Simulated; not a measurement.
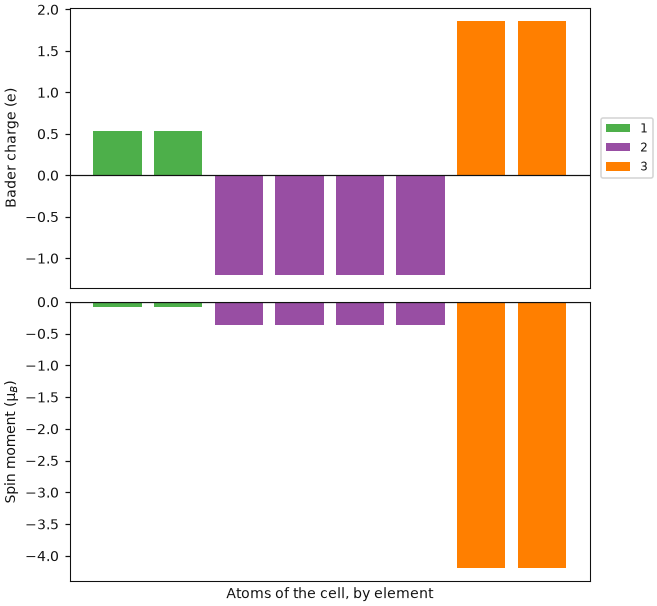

Bader charges of the atoms (positive: electrons lost), with their spin moments below.

Calculation on FeAgO₂, space group R-3m (No. 166), 8 atoms in the cell; a = 12.63 Å, b = 6.50 Å, c = 3.07 Å, α = 90.00°, β = 90.00°, γ = 23.87°.

Computed with an electronic-structure code: DFT with r2SCAN, PAW plane waves, spin-polarised, 4×7×6 k mesh, 500 eV cutoff, Fermi-Dirac smearing of 0.1 eV.

### Which number is which element?

1 is Ag; 2 is O; 3 is Fe. The Bader charges are Fe +1.86 e, Ag +0.54 e and O −1.20 e.

This magnetic state lies 6 meV an atom above the lowest one found.

The run behind this (8 atoms in its input) needed 3 min on one thread (processor not recorded). The program was a development build.
